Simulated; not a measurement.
# BaCu2As2: structure and electronic properties, part 3 of 4

Aim: for BaCu2As2, relax cell and atoms, see whether it has a gap, which orbitals make up the states near it and how charge is shared and compare with the cell as listed.

DFT PBE, scalar-relativistic, plane waves, PAW. Earlier steps stand in the parts before.

### Step 4. Electronic structure at the relaxed geometry

Input file input.yaml:

```yaml
crystal:
  lattice:
    - [-2.1247364908, 2.1247364908, 5.8217016557]
    - [2.1247364908, -2.1247364908, 5.8217016557]
    - [2.1247364908, 2.1247364908, -5.8217016557]
  atoms:
    - { symbol: Ba, position: [0.0, 0.0, 0.0] }
    - { symbol: Cu, position: [0.25, 0.75, 0.5] }
    - { symbol: Cu, position: [0.75, 0.25, 0.5] }
    - { symbol: As, position: [0.6397482039, 0.6397482039, 0.0] }
    - { symbol: As, position: [0.3602517961, 0.3602517961, 0.0] }
basis:
  ecutwfc: 420
kpoints:
  mp_grid: { grid: [12, 12, 12] }
  band_path:
    path:
      - [[0.0, 0.0, 0.0], [0.0, 0.0, 0.5], [0.25, 0.25, 0.25], [0.0, 0.5, 0.0], [0.0, 0.0, 0.0], [0.5, 0.5, -0.5], [0.28330046, 0.71669954, -0.28330046]]
      - [[-0.28330046, 0.28330046, 0.28330046], [0.0, 0.0, 0.0]]
      - [[0.0, 0.0, 0.5], [-0.06660093, 0.06660093, 0.5]]
      - [[0.5, 0.5, -0.06660093], [0.5, 0.5, -0.5]]
    npoints: 14
hamiltonian:
  xc: pbe
scf:
  occupations: { method: gaussian, width: 0.1 }
  n_extra_bands: 12
output:
  forces: true
  stress: true
  eigenvalues: true
  populations: true
  dos: { projected: true, de: 0.02, nscf_kmesh: { grid: [18, 18, 18] } }
  bader: true
```

Command:

```bash
$ dft run input.yaml --threads 2 --pin off --max-ram 5120MiB --backend cpu --events-out ev --progress --plain --runs-dir out
```

The program printed:

```text
Warning: RAYON_NUM_THREADS=2 ignored (pool sized by the plan → 2); use --threads N
basis.fft_grid_basis auto: the FFT boxes are laid along the combinations [[1, 0, 1], [0, 1, 1], [0, 0, 1]] of the cell's own vectors, 4.249, 4.249 and 6.551 Å long. The dense box has 30×30×45 points. Along the cell's own vectors, as sized, it would have 45×45×45, 2.25 times as many. Of the 16 symmetry operations that the crystal satisfies within crystal.symmetry.tolerance (time reversal apart; of a slab, those that keep its plane) the dense box along the cell's own vectors carries 16, and the one as laid loses 12 of those. basis.fft_grid_basis: typed keeps the cell's own vectors: state it where this run's energies or levels are differenced outside the engine with another run's, or held beside a run that keeps those vectors.
scf.n_extra_bands = 12 over 39 filled bands (N_el = 78.0): the run solves 51 bands
Engine: dft, aarch64-unknown-linux-gnu
Pseudopotentials: kind: paw
Pseudopotential: Ba, paw, valence charge 10, recommended cutoff 420 eV (normal), Ba.paw
Pseudopotential: Cu, paw, valence charge 19, recommended cutoff 420 eV (normal), Cu.paw
Pseudopotential: As, paw, valence charge 15, recommended cutoff 420 eV (normal), As.paw
Functional definition: PBE
  parameter kappa = 0.804
  parameter beta = 0.06672455060314922
  exchange = pbe_x(kappa = kappa, mu = beta*pi^2/3)
  correlation = pbe_c(beta = beta)
Crystal: 5 atoms, lattice volume = 105.128 Å³
Basis set: ecut = 420 eV, 2011 PW (Γ), FFT grids on a1+a3, a2+a3, a3, exchange–correlation on 60×60×90 points (8 copies of the dense FFT grid, shifted against one another)
Bands: 51, of which v1, the nominal top of the filled ones, is band 39 counted from 1 (38 counted from 0)
Symmetry: 16 space group operations
Space group: I4/mmm (ITA 139), of the structure as read, at distance tolerance 4.7e-5 Å
k-points: 163 of 1728
Non-local potential: Ba, projectors of the file, l = 0: 3, l = 1: 2, l = 2: 2, l = 3: 2
Non-local potential: Cu, projectors of the file, l = 0: 3, l = 1: 2, l = 2: 3, l = 3: 1
Non-local potential: As, projectors of the file, l = 0: 2, l = 1: 2, l = 2: 3, l = 3: 1
PAW form: soft (Blöchl's): semilocal exchange-correlation on the pseudo side does not see the compensation charge
PAW one-centre angular grid: Ba, 194 points (default); XC on 64 Gauss nodes
PAW one-centre angular grid: Cu, 590 points (default); XC on 64 Gauss nodes
PAW one-centre angular grid: As, 590 points (default); XC on 64 Gauss nodes
Initial density: superposition of atomic densities (neutral atoms: chi_scale 0, normalization atom), corrected by the library's trained network
Initial wavefunctions: pseudopotential atomic-orbital guess
Functional: x = pbe(κ = 0.804, μ = 0.2195149727645171), c = pbe(β = 0.06672455060314922)
SCF iter   1: F=—  HF=-28914.797924 eV  |F-HF|=—  |Δ(HF+E_count)|=         —  Δρ=1.96e-3  dr2=3.93e-3  ethr=1.77e-3  ⟨swp⟩=8.0  Hψ=39180  notcnv=0  defer=385
preconditioner: auto → Kerker (q_TF=auto, 2.596 Å⁻¹)  [metal: Δε(μ)=0.002 eV  Ē_g=9.888 eV  σ=0.100 eV  W_gap=0.01  n_scr=32 (ndim 8)  ℏωp=22.9 eV  f_vac=0.003  D(μ)=2.69/eV (n_scr^D=14)]
SCF iter   2: F=—  HF=-28914.797027 eV  |F-HF|=—  |Δ(HF+E_count)|=   8.97e-4  Δρ=1.04e-3  dr2=1.34e-3  ethr=5.03e-6  ⟨swp⟩=2.9  Hψ=16005  notcnv=0  defer=438
SCF iter   3: F=—  HF=-28914.796849 eV  |F-HF|=—  |Δ(HF+E_count)|=   1.78e-4  Δρ=3.96e-4  dr2=2.00e-4  ethr=1.72e-6  ⟨swp⟩=2.0  Hψ=12635  notcnv=0  defer=438
SCF iter   4: F=—  HF=-28914.796810 eV  |F-HF|=—  |Δ(HF+E_count)|=   3.96e-5  Δρ=1.74e-4  dr2=2.51e-5  ethr=2.57e-7  ⟨swp⟩=2.2  Hψ=11956  notcnv=0  defer=438
SCF iter   5: F=—  HF=-28914.796804 eV  |F-HF|=—  |Δ(HF+E_count)|=   5.34e-6  Δρ=5.08e-5  dr2=4.33e-6  ethr=3.22e-8  ⟨swp⟩=2.0  Hψ=13165  notcnv=0  defer=438
SCF iter   6: F=—  HF=-28914.796805 eV  |F-HF|=—  |Δ(HF+E_count)|=   1.45e-7  Δρ=2.27e-5  dr2=7.18e-7  ethr=5.56e-9  ⟨swp⟩=2.0  Hψ=13078  notcnv=0  defer=438
SCF iter   7: F=—  HF=-28914.796804 eV  |F-HF|=—  |Δ(HF+E_count)|=   3.50e-7  Δρ=1.83e-5  dr2=5.11e-7  ethr=9.20e-10  ⟨swp⟩=2.0  Hψ=13771  notcnv=0  defer=438
SCF iter   8: F=-28914.796804 eV  HF=-28914.796804 eV  |F-HF|=6.99e-8  |Δ(HF+E_count)|=   1.58e-8  Δρ=5.65e-6  dr2=7.71e-8  ethr=1.28e-10  ⟨swp⟩=11.4  Hψ=43893  notcnv=0
SCF 1 converged in 8 iterations: F = -28914.796804 eV  dr2 = 7.71e-8
NSCF: frozen V_eff on 130 k-points
NSCF: frozen V_eff on 480 k-points
SCF converged after 8 iterations
Free energy (F): -28914.796804 eV
Harris-Foulkes:  -28914.796804 eV  (|F-HF|=6.99e-8)
Internal energy: -28914.783271 eV  (E = F + TS)
E sigma→0 (E₀):  -28914.790037 eV
Entropy (-TS):   -0.013533 eV (-2.707 meV/atom)
Fermi energy:    11.593128 eV
--- Per-component energies (eV) ---
  E_band       = -1355.455004
  E_kinetic    = 974.661995
  E_local      = -15816.862671  (includes V_loc(G=0)·N_el)
  E_nonlocal   = -499.184964
  E_hartree    = 7497.761037
  E_xc         = -505.779387
  E_vxc        = -525.599325  (∫ρ·V_xc dr)
  E_paw        = -12226.708530  (= ΣΔE_a)
  E_vpaw       = -484.027227  (= ΣTr[D̂ρ^β])
  E_aug_tail   = 0.000618  (compensation charges beyond the density's cutoff)
  E_ewald      = -8338.671369
  E_smearing   = -0.013533  (= −TS)
  E_closure    = -0.000000  (closes the sum)
  Σ components = -28914.796804   (vs F -28914.796804, Δ=0.00e0)
--- Forces (eV/Å), atoms counted from 1 ---
  atom   1  Ba     0.00000000     0.00000000     0.00000000
  atom   2  Cu     0.00000000     0.00000000     0.00000000
  atom   3  Cu    -0.00000000     0.00000000     0.00000000
  atom   4  As     0.00000000     0.00000000     0.00427955
  atom   5  As     0.00000000     0.00000000    -0.00427955
  max |Σ_I F_I| component: 1.17e-17 eV/Å
--- Stress (GPa, compression-positive) ---
        0.033758       0.000000       0.000000
        0.000000       0.033758      -0.000000
        0.000000       0.000000      -0.020801
  P = ⅓ Tr σ = 0.0156 GPa (0.156 kbar)
--- Band table (eV; the first three rows and the last of 163) ---
  k-point 0: bands = ["-101.1166", "-101.1159", "-58.4961", "-58.4960", "-58.4960", "-58.4949", "-58.4891", "-58.4891", "-23.7421", "-23.7356", "-23.7333", "-23.7333", "-23.7324", "-23.7324", "-23.6916", "-23.6912", "-23.6861", "-23.6851", "-15.9451", "-1.4420", "-1.0797", "-1.0797", "-0.3528", "1.6341", "6.4066", "7.7891", "7.7891", "8.0639", "8.1446", "8.3096", "8.3096", "8.8317", "9.0117", "9.0607", "9.3675", "9.6158", "9.6158", "12.1433", "12.1587", "12.1587", "13.4469", "13.6053", "14.0804", "15.6947", "16.1813", "16.4432", "17.2113", "17.2113", "19.0138", "19.0138", "19.1339"]
  k-point 1: bands = ["-101.1166", "-101.1159", "-58.4960", "-58.4960", "-58.4955", "-58.4949", "-58.4896", "-58.4890", "-23.7421", "-23.7355", "-23.7334", "-23.7333", "-23.7324", "-23.7323", "-23.6915", "-23.6911", "-23.6861", "-23.6851", "-15.9408", "-1.4158", "-1.2256", "-1.1084", "-0.1486", "1.5848", "6.5043", "7.6805", "7.8170", "8.0499", "8.1476", "8.1837", "8.3967", "8.8188", "8.9812", "9.0570", "9.1595", "9.6004", "9.6653", "11.5588", "11.6375", "12.9365", "13.4765", "13.9456", "14.5538", "15.6415", "16.3921", "16.4391", "17.1172", "17.3879", "18.4426", "18.4968", "18.6095"]
  k-point 2: bands = ["-101.1165", "-101.1160", "-58.4962", "-58.4959", "-58.4950", "-58.4941", "-58.4910", "-58.4889", "-23.7421", "-23.7354", "-23.7337", "-23.7334", "-23.7325", "-23.7321", "-23.6913", "-23.6910", "-23.6860", "-23.6852", "-15.9294", "-1.4360", "-1.3482", "-1.1857", "0.2209", "1.4702", "6.6490", "7.5142", "7.6585", "7.8979", "8.0699", "8.2673", "8.5435", "8.7908", "8.9050", "8.9465", "9.0203", "9.5227", "9.6749", "10.9991", "11.1168", "13.2800", "13.9142", "14.7417", "15.1452", "15.1720", "16.4222", "16.7533", "16.8931", "17.3640", "17.6621", "18.1773", "18.9297"]
  k-point 162: bands = ["-101.1166", "-101.1159", "-58.4961", "-58.4960", "-58.4960", "-58.4949", "-58.4891", "-58.4891", "-23.7426", "-23.7352", "-23.7343", "-23.7343", "-23.7314", "-23.7314", "-23.6918", "-23.6910", "-23.6859", "-23.6853", "-15.9442", "-1.7475", "-1.0815", "-1.0815", "0.7046", "0.7312", "7.1314", "7.7026", "7.7026", "7.8245", "8.1471", "8.3091", "8.3091", "8.7389", "9.0121", "9.3675", "9.8427", "9.8427", "10.3139", "10.7961", "11.9169", "12.3522", "12.3522", "13.2184", "15.5828", "15.8352", "16.1756", "16.4714", "16.6003", "16.6003", "16.6433", "16.7620", "16.7620"]
--- Löwdin populations: 5 sites ---
  site symbol       q [e]
     0     Ba      8.3543
     1     Cu     18.4222
     2     Cu     18.4222
     3     As     16.0319
     4     As     16.0319
  spilling = 0.009457 (of n_electrons = 78.000000)
--- Bader charges: 5 sites ---
  site symbol  charge [e]  shift [e]
     0     Ba      1.2529     0.0000
     1     Cu      0.1037     0.0041
     2     Cu      0.1037     0.0041
     3     As     -0.7301     0.0041
     4     As     -0.7301     0.0041
  estimated error of the sums over rays = 8.6e-4 e
```

Run time: 1.9 min. Hardware: 2 threads of Arm Neoverse V2, shared host; peak memory 1.5 GiB.

By site:

```
atom  Löwdin electrons  Bader charge (e)  Bader volume (Å³)
 Ba1              8.35             +1.25               26.0
 Cu2             18.42             +0.10               14.9
 Cu3             18.42             +0.10               14.9
 As4             16.03             -0.73               24.7
 As5             16.03             -0.73               24.7
```

The Löwdin counts miss 0.74 of the 78 electrons, which the atomic orbitals do not span, so they are no charges.

From bands.tsv, the levels nearest the Fermi level at the path's corners, in eV from the Fermi level:

```tsv
point	band 36	band 37	band 38	band 39	band 40	band 41	band 42	band 43
Γ	-1.98	-1.98	0.55	0.57	0.57	1.85	2.01	2.49
X	-2.13	-1.98	-1.93	-1.52	-0.90	2.85	4.17	4.49
P	-2.00	-2.00	-1.78	-1.78	-1.11	3.94	4.27	4.30
N	-2.49	-0.79	-0.50	-0.06	0.03	1.82	3.02	3.13
Γ	-1.98	-1.98	0.55	0.57	0.57	1.85	2.01	2.49
M	-1.75	-1.28	-0.80	0.32	0.76	0.76	1.62	3.99
S	-2.19	-0.92	-0.89	0.27	0.68	1.79	2.05	2.61
S0	-2.19	-0.92	-0.89	0.27	0.68	1.79	2.05	2.61
Γ	-1.98	-1.98	0.55	0.57	0.57	1.85	2.01	2.49
X	-2.13	-1.98	-1.93	-1.52	-0.90	2.85	4.17	4.49
R	-2.00	-1.99	-1.93	-1.60	-0.84	2.98	4.04	4.69
G	-2.00	-1.99	-1.93	-1.60	-0.84	2.98	4.04	4.69
M	-1.75	-1.28	-0.80	0.32	0.76	0.76	1.62	3.99
```

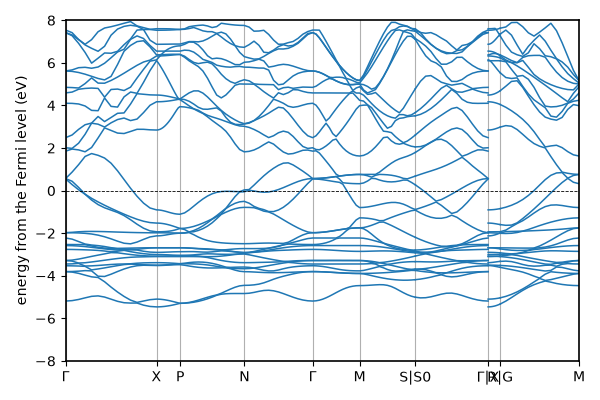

Bands along the path. Deeper bands lie below the window drawn.

States per cell in windows of 1 eV, from dos.tsv and pdos.tsv (zero at the Fermi level):

| from | to | total | Cu 4s | Cu 3d | As 4p |
| --- | --- | --- | --- | --- | --- |
| -8 | -7 | 0.00 | 0.00 | 0.00 | 0.00 |
| -7 | -6 | 0.00 | 0.00 | 0.00 | 0.00 |
| -6 | -5 | 0.86 | 0.19 | 0.17 | 0.44 |
| -5 | -4 | 3.03 | 0.42 | 0.87 | 1.47 |
| -4 | -3 | 10.17 | 0.08 | 7.34 | 2.46 |
| -3 | -2 | 9.62 | 0.08 | 8.52 | 0.73 |
| -2 | -1 | 3.55 | 0.12 | 1.71 | 1.43 |
| -1 | 0 | 2.76 | 0.03 | 0.69 | 1.66 |
| 0 | 1 | 1.76 | 0.06 | 0.28 | 1.14 |
| 1 | 2 | 0.79 | 0.07 | 0.06 | 0.29 |
| 2 | 3 | 2.39 | 0.49 | 0.05 | 0.25 |
| 3 | 4 | 3.77 | 0.46 | 0.04 | 0.31 |
| 4 | 5 | 3.62 | 0.30 | 0.03 | 0.28 |

The solved bands begin to run out at 5.2 eV, so nothing above is shown.

A further 48 or so states lie below the table's range.

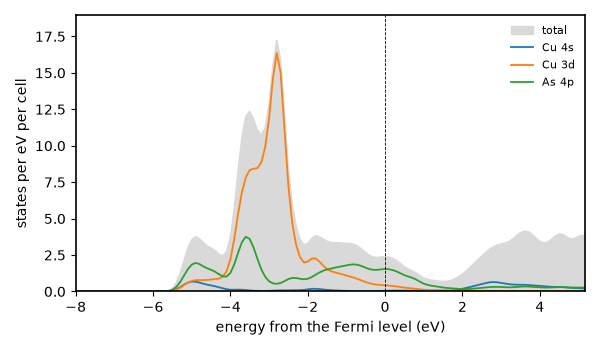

Total and projected density of states, smoothed over about 0.40 eV.

(Continued in part 4 of 4.)
